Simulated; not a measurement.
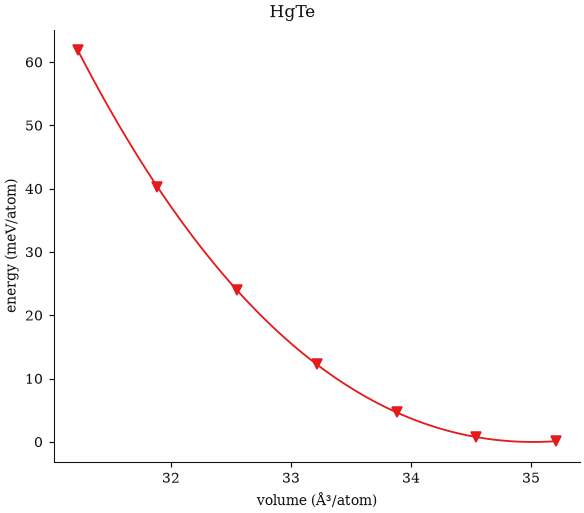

The figure shows the energy against volume for HgTe, space group F-43m (No. 216).

The given structure:
```yaml
crystal:
  lattice:
    - [0.00000, 3.21450, 3.21450]
    - [3.21450, 0.00000, 3.21450]
    - [3.21450, 3.21450, 0.00000]
  atoms:
    - { symbol: Hg, position: [0.00000, 0.00000, 0.00000] }
    - { symbol: Te, position: [0.75000, 0.75000, 0.75000] }
```

How it was computed, with an electronic-structure code: plane-wave DFT, no spin polarisation; energies at scaled volumes of the given cell, shape and fractions fixed, counted from the fit's minimum, third-order Birch-Murnaghan fit. Level: RPBE with D4.

k mesh 7×7×7; occupations Fermi–Dirac; smearing width 0.05 eV; potentials built-in PAW; wave cutoff 420 eV; density cutoff 1680 eV.

From this curve and the settings, what does the calculation give for the pressure at the same points?

The pressure falls from 5.89 GPa at volume 31.22 Å³/atom to −0.21 GPa at 35.21 Å³/atom, and changes sign near 35.02 Å³/atom.

```csv
volume (Å³/atom),pressure (GPa)
31.22,5.89
31.89,4.55
32.55,3.36
33.22,2.30
33.88,1.36
34.54,0.53
35.21,-0.21
```

Note: the functional was run on potentials made for another functional; spin-orbit coupling left out, heavy elements.

Run time: the RPBE+D4 equation of state behind this (2 atoms in its input) took 25 s on 2 threads of Intel Xeon at 2.5 GHz (Skylake/Cascade Lake). The host was shared with other jobs. The program was a development build.
